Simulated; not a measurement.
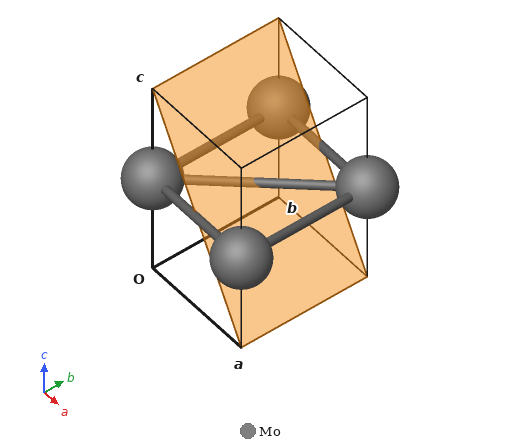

Crystal: Mo, the geometry relaxed with DFT PBEsol, scalar-relativistic, plane waves, PAW. Every member of one family of equally spaced planes, hx + ky + lz = a whole number, that cuts the unit cell is shaded (one member passes through the origin O, touching the cell only at an edge or corner). The drawing is computed from the coordinates (standard cell, symmetry found to 0.002 Å).

a = 2.742 Å, b = 2.742 Å, c = 2.492 Å, α = 90.00°, β = 90.00°, γ = 120.00°.

Q: Which (hkl) family is drawn?

A: (1 0 1), in four indices (1 0 −1 1); the opposite sign names the same planes. The member next to the origin meets the axes a at 1, b never, c at 1.

Q: What is the spacing?

A: d = 1.719 Å.

Q: Which atoms of the cell lie in these planes (within 0.03 Å)?

A: No atom.

Q: The space group is P6/mmm, No. 191. How many reflections hkl are equivalent to this one (itself included), and does it occur?

A: 12 reflections are equivalent in the Laue class 6/mmm. The space group allows the reflection.

Cost: a run of the PBEsol cell relaxation behind this took 16 s on 4 threads of Intel Xeon at 2.5 GHz (Skylake/Cascade Lake), with a peak memory of 0.41 GiB. Command: `dft run input.yaml --threads 4 --pin off --max-ram 9216MiB --backend cpu --events-out ev --progress --plain --runs-dir out`. The host was shared, and the program was a development build.
